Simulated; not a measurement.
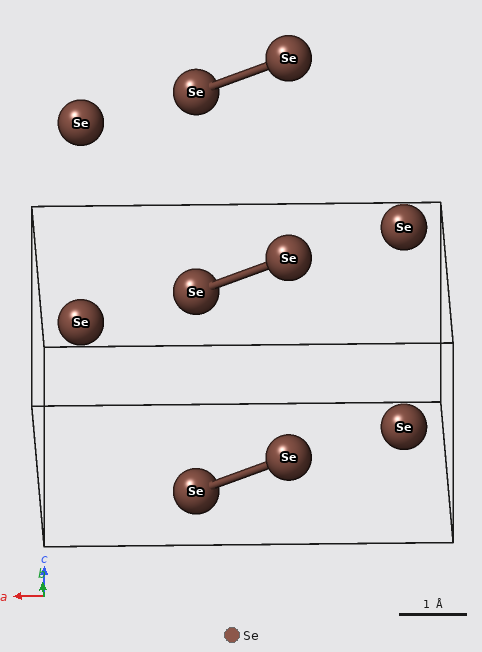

The starting point is a symmetric starting cell of Se (made from another compound by putting Se in place of S). Style: ball-and-stick. Shown: the cell of the calculation, repeated 1 × 1 × 2 with one cell outlined, from a free direction.

Computed with an electronic-structure code, DFT PBE, scalar-relativistic, plane waves, PAW. (plane-wave cutoff 420 eV; k-point mesh 8 × 8 × 14; occupations gaussian; smearing width 0.1 eV; no spin polarisation)

Now this is done to it. All lengths are scaled by +0.7 % (volume +2.0 %), the atoms keeping their fractional coordinates. No relaxation follows. The starting cell wasn't computed here and needn't be at equilibrium, so the pressure needn't be due to the change alone.

**What does the calculation give for the changed structure?**

The pressure is 6.7 GPa (not all of it need come from the change, since the unchanged cell can be under pressure at this level too). The principal stresses (compression positive) are −0.5 GPa along c and 10.2 GPa across it. The largest forces, 4 eV/Å, act on 4 Se atoms of the calculation's cell. Some distances before and after: Se–Se 2.033 → 2.047 Å. The space group stays P4_2/mnm (No. 136).

Run time: the PBE single point behind this (4 atoms in its input) needed 63 s (wall time) on one thread (processor not recorded). Launch command: `dft run input.yaml --threads 1 --pin off --max-ram 1331MiB --backend cpu --events-out ev --progress --plain --runs-dir out`. The program was a development build.
